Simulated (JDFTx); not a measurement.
**Geometry relaxation, with input and output: Y (part 2 of 2)**

Y (P6₃/mmc, 2 atoms in the cell); Kohn-Sham DFT of a periodic cell, PBE with D3(BJ), PseudoDojo-SR-PBE-0.5-standard, no spin polarisation (JDFTx 1.7.0 (patched build)); cutoff 979.61 eV, 8×8×5 k-mesh, fermi-dirac of 0.05 eV. The structure derives from an entry of the Crystallography Open Database.

Geometry of the input (Å; fractional positions):
```
3.6474  0.0000  0.0000
-1.8237  3.1587  0.0000
0.0000  0.0000  5.7306
Y  0.6667  0.3333  0.7500
Y  0.3333  0.6667  0.2500
```

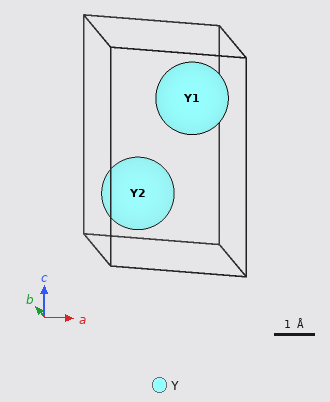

*The geometry at step 2 of the log (spheres-only view of the cell of the calculation, seen slightly off an axis; atoms are numbered from 1 in the order of the input).*

Log, continued:
```
# Strain tensor in Cartesian coordinates:
[  -0.00298771            0            0  ]
[            0  -0.00298771            0  ]
[            0            0  -0.00375709  ]

# Stress tensor in Cartesian coordinates [Eh/a0^3]:
[   4.4126e-05            0            0  ]
[            0   4.4126e-05            0  ]
[            0            0  5.68926e-05  ]

# Ionic positions in lattice coordinates:
ion Y   0.666666666666667   0.333333333333333   0.750000000000000 1
ion Y   0.333333333333333   0.666666666666667   0.250000000000000 1

# Forces in Cartesian coordinates:
force Y  -0.000000000000000  -0.000000000000000   0.000000000000000 1
force Y  -0.000000000000000  -0.000000000000000   0.000000000000000 1

# Energy components:
   Eewald =      -57.8228842531174365
       EH =       13.1433750792609736
     Eloc =      -52.6116681399388355
      Enl =        8.5313845200537575
     EvdW =       -0.0247427503108483
      Exc =      -15.8921969691905751
 Exc_core =        4.4942131087016515
       KE =       23.0568653345717429
-------------------------------------
     Etot =      -77.1256540699695563
       TS =        0.0014782831165365
-------------------------------------
        F =      -77.1271323530860968

LatticeMinimize: Iter:   1  F: -77.127132353086097  |grad|_K:  4.878e-03  alpha:  7.000e+00  linmin: -9.999e-01

#--- Lowdin population analysis ---
# oxidation-state Y +0.060 +0.060

Computing DFT-D3 correction:
# coordination-number Y 10.374 10.374
# diagonal-C6 Y 451.08 451.08
EvdW_6 =   -0.012141
EvdW_8 =   -0.013540

-------- Electronic minimization -----------
Will mix electronic density at each iteration.
	FillingsUpdate:  mu: +0.351546204  nElectrons: 22.000000
	FillingsUpdate:  mu: +0.366670146  nElectrons: 22.000000
SCF: Cycle:  0   F: -77.127506858610431   dF: -2.672e-03   |Residual|: 2.851e-03   |deigs|: 4.189e-04
	FillingsUpdate:  mu: +0.366737202  nElectrons: 22.000000
SCF: Cycle:  1   F: -77.127519319685973   dF: -1.246e-05   |Residual|: 1.804e-03   |deigs|: 1.484e-04
	FillingsUpdate:  mu: +0.366880233  nElectrons: 22.000000
SCF: Cycle:  2   F: -77.127521523033124   dF: -2.203e-06   |Residual|: 2.044e-04   |deigs|: 3.338e-04
	FillingsUpdate:  mu: +0.366869016  nElectrons: 22.000000
SCF: Cycle:  3   F: -77.127522236980923   dF: -7.139e-07   |Residual|: 9.024e-05   |deigs|: 2.363e-05
	FillingsUpdate:  mu: +0.366877728  nElectrons: 22.000000
SCF: Cycle:  4   F: -77.127522522468340   dF: -2.855e-07   |Residual|: 1.218e-05   |deigs|: 2.638e-05
	FillingsUpdate:  mu: +0.366877229  nElectrons: 22.000000
SCF: Cycle:  5   F: -77.127522682363349   dF: -1.599e-07   |Residual|: 2.078e-05   |deigs|: 2.888e-06
	FillingsUpdate:  mu: +0.366878051  nElectrons: 22.000000
SCF: Cycle:  6   F: -77.127522742501938   dF: -6.014e-08   |Residual|: 2.029e-05   |deigs|: 3.096e-06
	FillingsUpdate:  mu: +0.366878594  nElectrons: 22.000000
SCF: Cycle:  7   F: -77.127522772526092   dF: -3.002e-08   |Residual|: 2.349e-05   |deigs|: 3.594e-06
	FillingsUpdate:  mu: +0.366881310  nElectrons: 22.000000
SCF: Cycle:  8   F: -77.127522786392433   dF: -1.387e-08   |Residual|: 3.676e-06   |deigs|: 7.899e-06
	FillingsUpdate:  mu: +0.366882833  nElectrons: 22.000000
SCF: Cycle:  9   F: -77.127522792861313   dF: -6.469e-09   |Residual|: 8.048e-06   |deigs|: 4.776e-06
	FillingsUpdate:  mu: +0.366881701  nElectrons: 22.000000
SCF: Cycle: 10   F: -77.127522795774624   dF: -2.913e-09   |Residual|: 3.816e-06   |deigs|: 4.155e-06
	FillingsUpdate:  mu: +0.366881692  nElectrons: 22.000000
SCF: Cycle: 11   F: -77.127522796994555   dF: -1.220e-09   |Residual|: 4.906e-06   |deigs|: 4.136e-06
	FillingsUpdate:  mu: +0.366881710  nElectrons: 22.000000
SCF: Cycle: 12   F: -77.127522797564453   dF: -5.699e-10   |Residual|: 5.668e-06   |deigs|: 4.762e-06
	FillingsUpdate:  mu: +0.366881678  nElectrons: 22.000000
SCF: Cycle: 13   F: -77.127522797777544   dF: -2.131e-10   |Residual|: 6.324e-06   |deigs|: 4.398e-06
SCF: Converged (|Delta E|<1.000000e-09 for 2 iters).

Setting wave functions to eigenvectors of Hamiltonian

Computing DFT-D3 correction:
# coordination-number Y 10.374 10.374
# diagonal-C6 Y 451.08 451.08
EvdW_6 =   -0.012141
EvdW_8 =   -0.013540
# Lattice vectors:
R =
[      6.79708     -3.39854            0  ]
[            0      5.88644            0  ]
[            0            0      10.6366  ]
unit cell volume = 425.578

# Strain tensor in Cartesian coordinates:
[    -0.013857            0            0  ]
[            0    -0.013857            0  ]
[            0            0    -0.017789  ]

# Stress tensor in Cartesian coordinates [Eh/a0^3]:
[ -1.87315e-06            0            0  ]
[            0 -1.87315e-06            0  ]
[            0            0  2.34964e-06  ]

# Ionic positions in lattice coordinates:
ion Y   0.666666666666667   0.333333333333333   0.750000000000000 1
ion Y   0.333333333333333   0.666666666666667   0.250000000000000 1

# Forces in Cartesian coordinates:
force Y   0.000000000000000  -0.000000000000000  -0.000000000000000 1
force Y  -0.000000000000000   0.000000000000000   0.000000000000000 1

# Energy components:
   Eewald =      -58.5209551459384798
       EH =       12.8437405465172905
     Eloc =      -51.6509496428385901
      Enl =        8.5318911711466399
     EvdW =       -0.0256814382312009
      Exc =      -15.9149834317678494
 Exc_core =        4.4942132387591220
       KE =       23.1166709097524787
-------------------------------------
     Etot =      -77.1260537926006009
       TS =        0.0014690051769391
-------------------------------------
        F =      -77.1275227977775444

LatticeMinimize: Iter:   2  F: -77.127522797777544  |grad|_K:  1.973e-04  alpha:  1.000e+00  linmin:  1.048e-01

#--- Lowdin population analysis ---
# oxidation-state Y +0.053 +0.053

Computing DFT-D3 correction:
# coordination-number Y 10.369 10.369
# diagonal-C6 Y 451.08 451.08
EvdW_6 =   -0.012137
EvdW_8 =   -0.013536

-------- Electronic minimization -----------
Will mix electronic density at each iteration.
	FillingsUpdate:  mu: +0.366881678  nElectrons: 22.000000
	FillingsUpdate:  mu: +0.366724797  nElectrons: 22.000000
SCF: Cycle:  0   F: -77.127523729000075   dF: -2.147e-06   |Residual|: 6.117e-05   |deigs|: 2.149e-06
	FillingsUpdate:  mu: +0.366724460  nElectrons: 22.000000
SCF: Cycle:  1   F: -77.127523760354620   dF: -3.135e-08   |Residual|: 3.669e-05   |deigs|: 1.876e-06
	FillingsUpdate:  mu: +0.366723675  nElectrons: 22.000000
[... 3 further cycles ...]
SCF: Cycle:  5   F: -77.127523773595627   dF: -4.664e-10   |Residual|: 2.047e-06   |deigs|: 2.556e-06
	FillingsUpdate:  mu: +0.366723345  nElectrons: 22.000000
SCF: Cycle:  6   F: -77.127523773783651   dF: -1.880e-10   |Residual|: 1.153e-06   |deigs|: 3.026e-06
SCF: Converged (|Delta E|<1.000000e-09 for 2 iters).

Setting wave functions to eigenvectors of Hamiltonian

Computing DFT-D3 correction:
# coordination-number Y 10.369 10.369
# diagonal-C6 Y 451.08 451.08
EvdW_6 =   -0.012137
EvdW_8 =   -0.013536
# Lattice vectors:
R =
[      6.80008     -3.40004            0  ]
[            0      5.88904            0  ]
[            0            0      10.6307  ]
unit cell volume = 425.715

# Strain tensor in Cartesian coordinates:
[   -0.0134213            0            0  ]
[            0   -0.0134213            0  ]
[            0            0   -0.0183389  ]

# Stress tensor in Cartesian coordinates [Eh/a0^3]:
[ -9.55607e-07            0            0  ]
[            0 -9.55607e-07            0  ]
[            0            0  1.35658e-06  ]

# Ionic positions in lattice coordinates:
ion Y   0.666666666666667   0.333333333333333   0.750000000000000 1
ion Y   0.333333333333333   0.666666666666667   0.250000000000000 1

# Forces in Cartesian coordinates:
force Y  -0.000000000000000   0.000000000000000   0.000000000000000 1
force Y   0.000000000000000   0.000000000000000   0.000000000000000 1

# Energy components:
   Eewald =      -58.5139648778642680
       EH =       12.8468992252827423
     Eloc =      -51.6607404418894092
      Enl =        8.5318954565365672
     EvdW =       -0.0256729973315551
      Exc =      -15.9147815416197336
 Exc_core =        4.4942132416513694
       KE =       23.1160981251975279
-------------------------------------
     Etot =      -77.1260538100367512
       TS =        0.0014699637468965
-------------------------------------
        F =      -77.1275237737836505

LatticeMinimize: Iter:   3  F: -77.127523773783651  |grad|_K:  1.067e-04  alpha:  1.000e+00  linmin: -9.984e-01

#--- Lowdin population analysis ---
# oxidation-state Y +0.053 +0.053

Computing DFT-D3 correction:
# coordination-number Y 10.364 10.364
# diagonal-C6 Y 451.08 451.08
EvdW_6 =   -0.012134
EvdW_8 =   -0.013532

-------- Electronic minimization -----------
Will mix electronic density at each iteration.
	FillingsUpdate:  mu: +0.366723345  nElectrons: 22.000000
	FillingsUpdate:  mu: +0.366585844  nElectrons: 22.000000
SCF: Cycle:  0   F: -77.127524113329514   dF: -2.794e-06   |Residual|: 6.866e-05   |deigs|: 1.914e-06
	FillingsUpdate:  mu: +0.366585753  nElectrons: 22.000000
SCF: Cycle:  1   F: -77.127524154895170   dF: -4.157e-08   |Residual|: 4.083e-05   |deigs|: 1.472e-06
	FillingsUpdate:  mu: +0.366585394  nElectrons: 22.000000
[... 3 further cycles ...]
SCF: Cycle:  5   F: -77.127524172044374   dF: -5.206e-10   |Residual|: 2.207e-06   |deigs|: 2.758e-06
	FillingsUpdate:  mu: +0.366585143  nElectrons: 22.000000
SCF: Cycle:  6   F: -77.127524172265396   dF: -2.210e-10   |Residual|: 1.479e-06   |deigs|: 3.068e-06
SCF: Converged (|Delta E|<1.000000e-09 for 2 iters).

Setting wave functions to eigenvectors of Hamiltonian

Computing DFT-D3 correction:
# coordination-number Y 10.364 10.364
# diagonal-C6 Y 451.08 451.08
EvdW_6 =   -0.012134
EvdW_8 =   -0.013532
# Lattice vectors:
R =
[      6.80333     -3.40167            0  ]
[            0      5.89186            0  ]
[            0            0      10.6234  ]
unit cell volume = 425.83

# Strain tensor in Cartesian coordinates:
[   -0.0129494            0            0  ]
[            0   -0.0129494            0  ]
[            0            0   -0.0190138  ]

# Stress tensor in Cartesian coordinates [Eh/a0^3]:
[  8.14396e-08            0            0  ]
[            0  8.14396e-08            0  ]
[            0            0  1.80668e-07  ]

# Ionic positions in lattice coordinates:
ion Y   0.666666666666667   0.333333333333333   0.750000000000000 1
ion Y   0.333333333333333   0.666666666666667   0.250000000000000 1

# Forces in Cartesian coordinates:
force Y  -0.000000000000000  -0.000000000000000  -0.000000000000000 1
force Y   0.000000000000000  -0.000000000000000  -0.000000000000000 1

# Energy components:
   Eewald =      -58.5079134009725479
       EH =       12.8497152510602977
     Eloc =      -51.6693323974716776
      Enl =        8.5319108779832433
     EvdW =       -0.0256660369243618
      Exc =      -15.9146216284958619
 Exc_core =        4.4942132444290008
       KE =       23.1156409183043117
-------------------------------------
     Etot =      -77.1260531720875946
       TS =        0.0014710001778042
-------------------------------------
        F =      -77.1275241722653959

LatticeMinimize: Iter:   4  F: -77.127524172265396  |grad|_K:  1.195e-05  alpha:  1.000e+00  linmin: -2.241e-01
LatticeMinimize: Converged (|Delta F|<1.000000e-06 for 2 iters).

#--- Lowdin population analysis ---
# oxidation-state Y +0.053 +0.053

Dumping 'run.eigStats' ...
	eMin: -1.197119 at state 0 ( [ +0.000000 +0.000000 +0.000000 ] spin 0 )
	HOMO: +0.366360 at state 29 ( [ +0.250000 +0.375000 +0.400000 ] spin 0 )
	mu  : +0.366585
	LUMO: +0.369039 at state 9 ( [ +0.000000 +0.375000 +0.000000 ] spin 0 )
	eMax: +0.572515 at state 12 ( [ +0.000000 +0.500000 +0.000000 ] spin 0 )
	HOMO-LUMO gap: +0.002679
	Optical gap  : +0.006854 at state 14 ( [ +0.000000 +0.500000 +0.400000 ] spin 0 )
Done!
```

Trajectory as extended XYZ (Å, eV, eV/Å), 5 frames, from step=0 to step=4:
```
2
Lattice="3.6474 0.0000 0.0000 -1.8237 3.1587 0.0000 0.0000 0.0000 5.7306" Properties=species:S:1:pos:R:3:forces:R:3 step=0 energy=-2098.72968
Y     1.8237    1.0529    4.2980    0.0000   0.0000   0.0000
Y     0.0000    2.1058    1.4327    0.0000   0.0000   0.0000
2
Lattice="3.6365 0.0000 0.0000 -1.8183 3.1493 0.0000 0.0000 0.0000 5.7091" Properties=species:S:1:pos:R:3:forces:R:3 step=1 energy=-2098.73619
Y     1.8182    1.0498    4.2818    0.0000   0.0000   0.0000
Y     0.0000    2.0995    1.4273    0.0000   0.0000   0.0000
2
Lattice="3.5969 0.0000 0.0000 -1.7984 3.1150 0.0000 0.0000 0.0000 5.6286" Properties=species:S:1:pos:R:3:forces:R:3 step=2 energy=-2098.74681
Y     1.7984    1.0383    4.2215    0.0000   0.0000   0.0000
Y     0.0000    2.0766    1.4072    0.0000   0.0000   0.0000
2
Lattice="3.5984 0.0000 0.0000 -1.7992 3.1163 0.0000 0.0000 0.0000 5.6255" Properties=species:S:1:pos:R:3:forces:R:3 step=3 energy=-2098.74684
Y     1.7992    1.0388    4.2191    0.0000   0.0000   0.0000
Y     0.0000    2.0776    1.4064    0.0000   0.0000   0.0000
2
Lattice="3.6002 0.0000 0.0000 -1.8001 3.1178 0.0000 0.0000 0.0000 5.6217" Properties=species:S:1:pos:R:3:forces:R:3 step=4 energy=-2098.74685
Y     1.8001    1.0393    4.2162    0.0000   0.0000   0.0000
Y     0.0000    2.0786    1.4054    0.0000   0.0000   0.0000
```

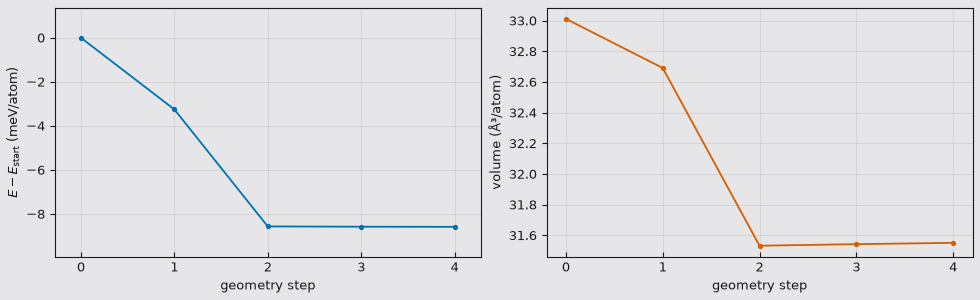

*Progress of the relaxation, step by step (steps are counted from 0).*

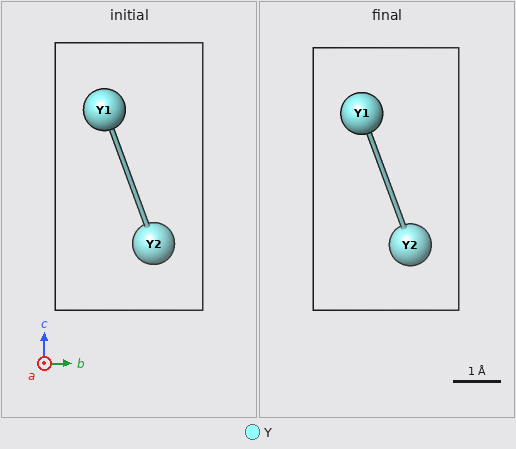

*Before (left) and after (right) the relaxation, at one scale (ball-and-stick view of the cell of the calculation, along the a axis).*

After 4 geometry steps the energy has fallen by 8.6 meV per atom. All forces vanish by symmetry, so only the cell relaxes. The atoms keep their places relative to the cell (all moves are under 0.005 Å). The drawn cell changes as follows: a = b 3.647 → 3.600 Å (−1.3 %), c 5.731 → 5.622 Å (−1.9 %); the volume changes by −4.4 %. Distances before and after: Y1–Y2 3.556 → 3.496 Å, Y1–Y1 3.647 → 3.600 Å. The space group stays P6_3/mmc (No. 194). (Atoms are counted from 1 in the order of the input.)

Launch command: `jdftx -c 1 -i Y.in -o Y.out`.
